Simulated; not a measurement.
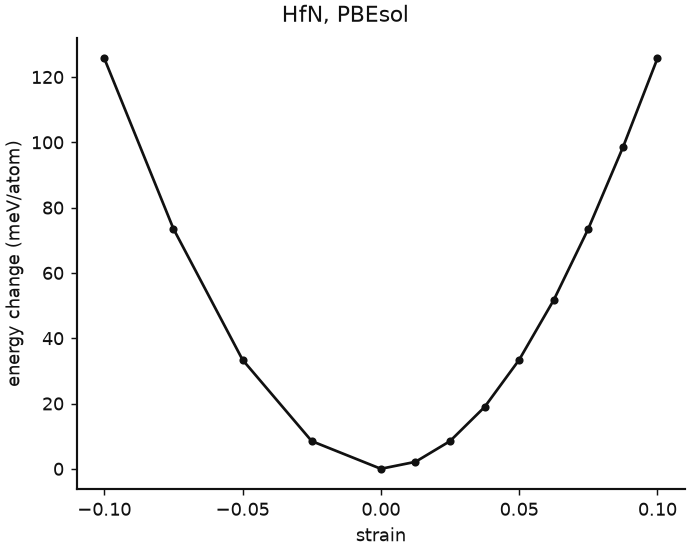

The plot gives the computed energy change against strain for HfN, space group F-43m (No. 216).

The given structure:
```xyz
2
Lattice="0.0000 2.4548 2.4548 2.4548 0.0000 2.4548 2.4548 2.4548 0.0000" Properties=species:S:1:pos:R:3 pbc="T T T"
Hf    0.0000    0.0000    0.0000
N     3.6822    3.6822    3.6822
```

Computed with an electronic-structure code: homogeneous strain of a crystal along one Voigt pattern with engineering shear, fractional coordinates fixed, by plane-wave density functional theory with PAW datasets, free energies less that of the undisturbed cell, pressure positive in compression; scalar-relativistic. Level: PBEsol, no spin polarisation.

- wave cutoff: 420 eV
- k mesh: 16×16×16
- occupations: Gaussian
- smearing width: 0.15 eV
- k shift: (0, 0, 0) (mesh steps)
- start: as given
- strain pattern: (1, -1, 0, 0, 0, 0) (xx yy zz yz xz xy with engineering shear)

The points at strain −0.075, −0.025, 0.05 and 0.1 follow from computed ones by symmetry.

From this curve and the settings, what does the calculation give for the tensile stress summed over the strain pattern and pressure at the same points?

The tensile stress summed over the strain pattern rises from −25.8 GPa at strain −0.1000 to 25.8 GPa at 0.1000, and changes sign near 0.000. The pressure goes from −4.819 GPa at strain −0.1000 to −4.819 GPa at 0.1000, not monotonically, with a low of −5.014 GPa at 0.0000.

| strain | tensile stress summed over the strain pattern (GPa) | pressure (GPa) |
| --- | --- | --- |
| −0.1000 | −25.8 | −4.819 |
| −0.0750 | −21.2 | −4.891 |
| −0.0500 | −14.8 | −4.936 |
| −0.0250 | −7.5 | −4.990 |
| 0.0000 | 0.0 | −5.014 |
| 0.0125 | 3.8 | −5.008 |
| 0.0250 | 7.5 | −4.990 |
| 0.0375 | 11.2 | −4.965 |
| 0.0500 | 14.8 | −4.936 |
| 0.0625 | 18.2 | −4.910 |
| 0.0750 | 21.2 | −4.891 |
| 0.0875 | 23.8 | −4.862 |
| 0.1000 | 25.8 | −4.819 |

Keep in mind: no spin polarisation, a magnetic state may lie lower; reference crystal is not relaxed.

Cost: 9 of the runs behind this (PBEsol single point; inputs of 2 atoms) took 5.9 to 38 s of wall time each (median 36 s), on one thread of Arm Neoverse V1 or Intel Xeon at 2.7 GHz. Launch command: `dft run input.yaml --threads 1 --pin off --max-ram 2560MiB --backend cpu --events-out ev --progress --plain --runs-dir out`. The hosts were shared with other jobs. The program was a development build.
